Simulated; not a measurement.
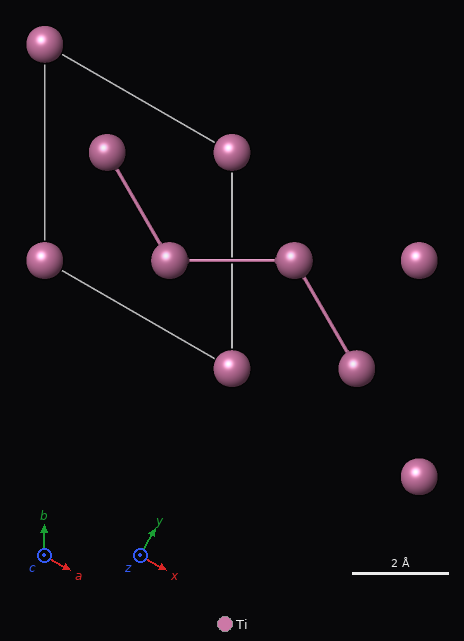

A crystal of Ti (P6/mmm): the cell is strained along x and oppositely along y, with the atoms kept at their fractional coordinates. x, y and z are the Cartesian axes of the input. The picture shows the reference cell. Style: ball-and-stick. Shown: the cell of the calculation, repeated 2 × 1 × 3 with one cell outlined, along the c axis.

The calculation used DFT PBEsol, scalar-relativistic, plane waves, PAW. Set-up: plane-wave cutoff 420 eV; k-point mesh 12 × 12 × 18; occupations gaussian; smearing width 0.15 eV; no spin polarisation. Energies (free energies at the smearing named) are counted from the relaxed crystal.

Input
```yaml
crystal:
  lattice:
    - [4.5152900513, 0.0, 0.0]
    - [-2.2576450256, 3.9103558898, 0.0]
    - [0.0, 0.0, 2.7987936488]
  atoms:
    - { symbol: Ti, position: [0.0, 0.0, 0.0] }
    - { symbol: Ti, position: [0.3333333333, 0.6666666667, 0.5] }
    - { symbol: Ti, position: [0.6666666667, 0.3333333333, 0.5] }
basis:
  ecutwfc: 420
kpoints:
  mp_grid: { grid: [12, 12, 18] }
hamiltonian:
  xc: pbesol
scf:
  occupations: { method: gaussian, width: 0.15 }
output:
  forces: true
  stress: true
  eigenvalues: true
```

Run as
```bash
dft run input.yaml --threads 1 --pin off --max-ram 2560MiB --backend cpu --events-out ev --progress --plain --runs-dir out
```

What energies does the calculation give (the strain: −0.0200, −0.0150, −0.0100, −0.0050, 0.0000, 0.0050, 0.0100, 0.0150, 0.0175, 0.0200)?

Answer.
```
 strain  E − E(ref) (meV/atom)
−0.0200                   4.85
−0.0150                   2.74
−0.0100                   1.22
−0.0050                   0.31
 0.0000                   0.00
 0.0050                   0.31
 0.0100                   1.22
 0.0150                   2.74
 0.0175                   3.71
 0.0200                   4.84
```

Of the computed points the lowest is at the strain 0.00, 0.00 meV/atom. The curvature at zero strain, (1/V) d²E/dε², is about 240 GPa; it is C₁₁ + C₂₂ − 2C₁₂ with clamped ions. The distortion takes the space group from P6/mmm to Cmmm. At the strain −0.02 the cell of the drawing goes a 4.515 → 4.425 Å, b 4.515 → 4.561 Å, γ 120.0° → 119.0°.

The computed profile:

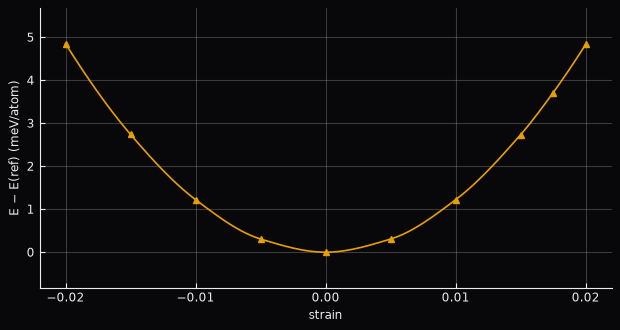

Run times: 10 of the runs behind this (PBEsol single point; inputs of 3 atoms) took 12 to 22 s of wall time each (median 16 s), on one thread of Intel Xeon Platinum 8488C (Sapphire Rapids). The hosts were shared with other jobs. The program was a development build.
